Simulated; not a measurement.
## LaCu2: an electron-density study

Space group P6/mmm.

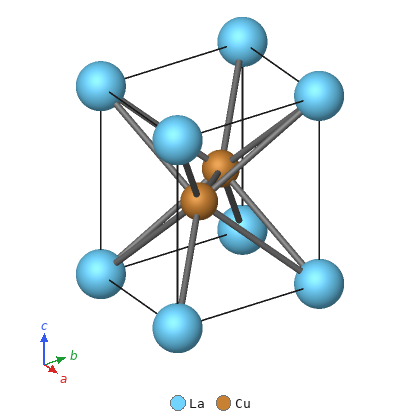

The conventional cell.

```
La Cu
1.0
     4.34500    0.00000    0.00000
    -2.17250    3.76288    0.00000
     0.00000    0.00000    3.81900
La Cu
1 2
Direct
  0.00000 0.00000 0.00000
  0.33333 0.66667 0.50000
  0.66667 0.33333 0.50000
```

Computed with an electronic-structure code, DFT PBE, scalar-relativistic, plane waves, PAW.

Core electrons are frozen (PAW), so the maps are meaningful between the atoms, not at the nuclei.

### 1. Bonding charge

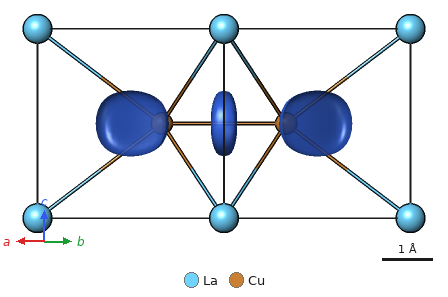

Deformation density (self-consistent density less superposed neutral spherical atoms): blue surfaces at +0.04, none at −0.04 e/Å³, in the conventional cell seen along [110] (the regions close to the nuclei are left out). Cores are masked to 1.0 Å (La) and 0.9 Å (Cu).

What does the deformation density say about the bonding?

Answer. Cu–Cu (2.51 Å): Δρ is +0.06 e/Å³ at the midpoint.
Cu–La (3.15 Å): Δρ is +0.015 e/Å³ at the midpoint.
Over the whole cell, outside the masked cores, the largest gain, 0.06 e/Å³, lies 1.3 Å from a copper nucleus, and the largest loss, 0.03 e/Å³, lies 1.4 Å from a lanthanum nucleus.
The rearranged charge, half the integral of |Δρ|, is about 0.22 e an atom.
Bader charges: La +1.32 and Cu −0.66 e. Among metals such charges hang on how the charge between the atoms is shared out.

### 2. States by energy

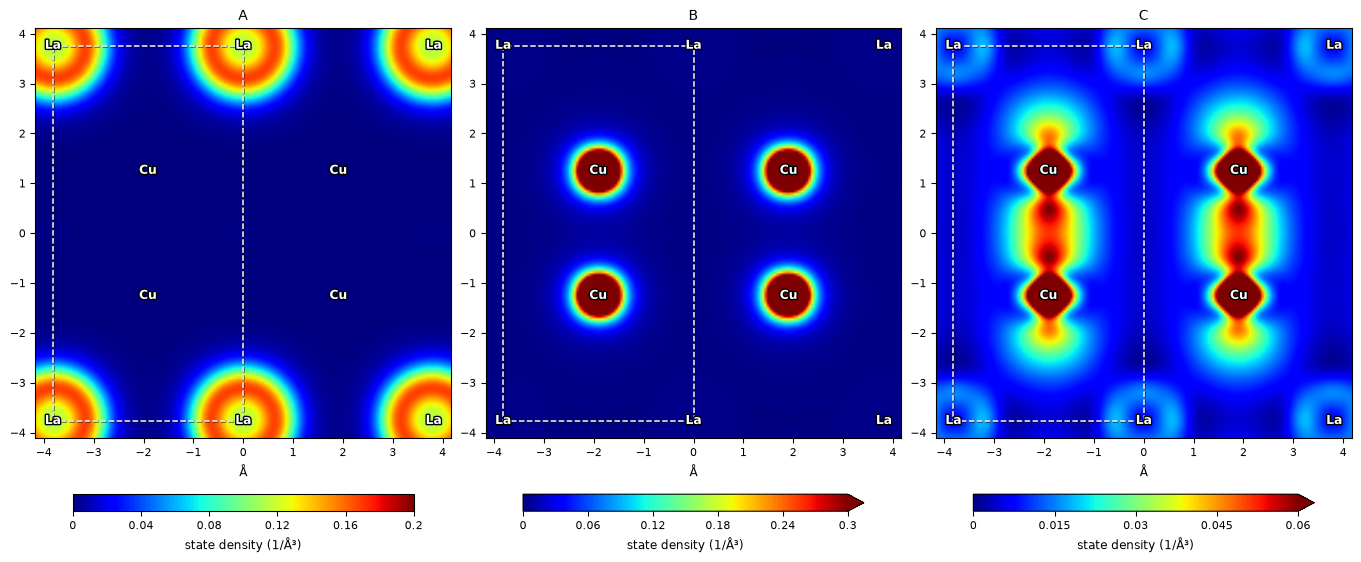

LaCu2: densities of the states in three energy windows, on the (110) plane of the conventional cell.

The windows, about the Fermi level, are −17.0 to −16.1 eV, −6.5 to −4.3 eV and −4.3 to −2.1 eV. Which panel shows which?

Answer. Panel A: −17.0 to −16.1 eV, a separate group of bands (semicore or deep states), mainly La 5p (over 95 %).
Panel B: −4.3 to −2.1 eV, the middle third of the occupied valence band, mainly Cu 3d (90 %).
Panel C: −6.5 to −4.3 eV, the lower third of the occupied valence band, mainly Cu 4s (45 %), Cu 3d (20 %) and La 5d (20 %).
The characters are Löwdin shares on a minimal set of atomic orbitals.

### 3. Taking out a sublattice

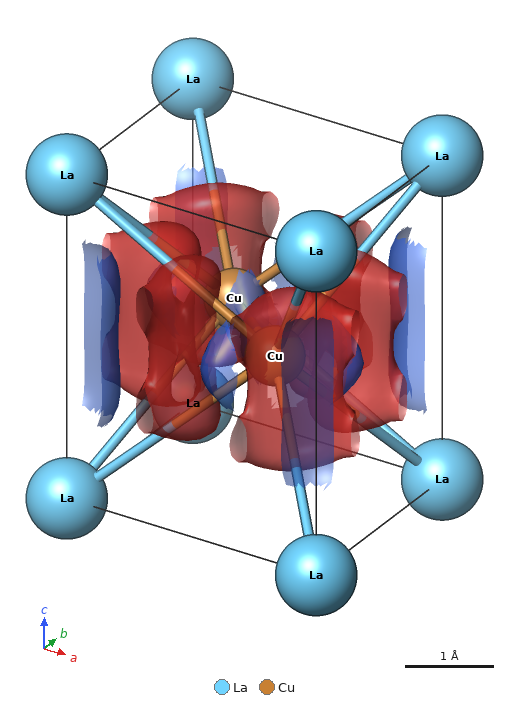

Density of the crystal less the densities of its Cu sublattice and of the rest (La), each computed alone with the atoms in place (the rest without spin, the Cu sublattice with): red surfaces at +0.02 and blue ones at −0.02 e/Å³, in the conventional cell seen slightly off an axis (the regions close to the nuclei are left out). Cores are masked to 1.0 Å (La) and 0.9 Å (Cu).

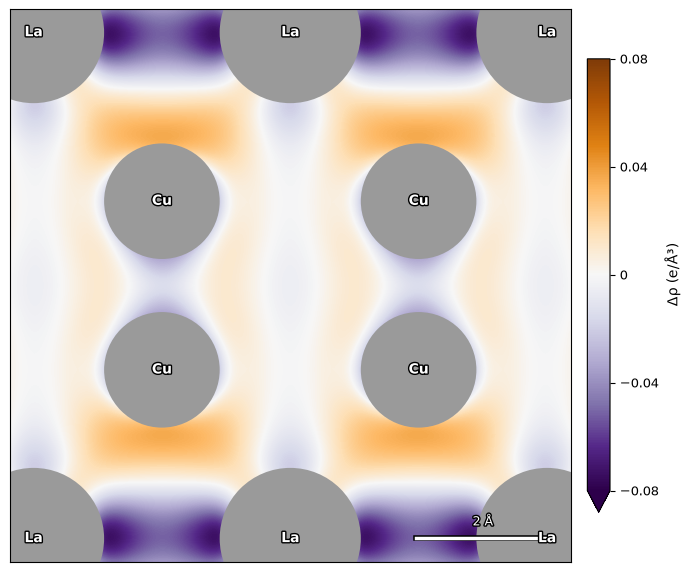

Second picture: a map on the (110) plane of the conventional cell, with grey discs over the atomic cores.

Which way does charge flow, and where does it go?

Answer. Over the whole cell, outside the masked cores, the largest gain lies at the edge of the masked core of Cu, and the largest loss, 0.07 e/Å³, lies 1.2 Å from a lanthanum nucleus. About 0.2 e is rearranged for each Cu atom. By Bader's partition Cu carries −0.66 e, so it takes electrons from the rest. Among metals such charges hang on how the charge between the atoms is shared out.

What is E(crystal) − E(Cu sublattice) − E(rest) for each Cu atom?

Answer. E(crystal) − E(Cu sublattice) − E(rest) is −2.3 eV for each Cu atom (negative: bound). The references are the frozen sublattices, not the elements, so this isn't a formation energy. A moment in a sublattice run without spin would make it less negative.

### 4. Moving an atom

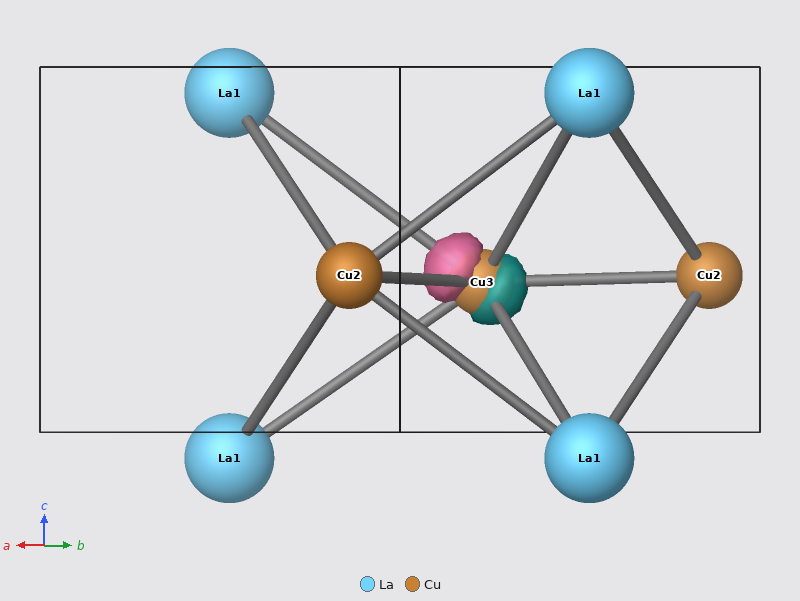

LaCu2: one atom of the 3-atom cell (and its periodic copies) was moved a little. Density after less density before, teal at +6 and pink at −6 e/Å³, seen along [110]; cell a = 4.34 Å, b = 4.34 Å, c = 3.82 Å, α = 90.00°, β = 90.00°, γ = 120.00°. The lobes lie largely inside the PAW sphere, where the density is a smoothed one.

Which atom moved, and which way?

Answer. Cu3 moved towards the teal lobe, down and to the right in the picture. In the run the shift was 0.15 Å roughly along [−1 1 −1] in the axes of the cell drawn.

How much does the computed force on the atom change?

Answer. The force on it changes by 0.71 eV/Å along the move, against it: a stiffness of about 4.7 eV/Å² for this sublattice shift.

Run times: 36 s (base cell), 16 s (state densities), 11 s (the rest), 56 s (sublattice Cu) and 3.7 min (moved atom), on 1 thread of Arm Neoverse N1, with other jobs on the host.
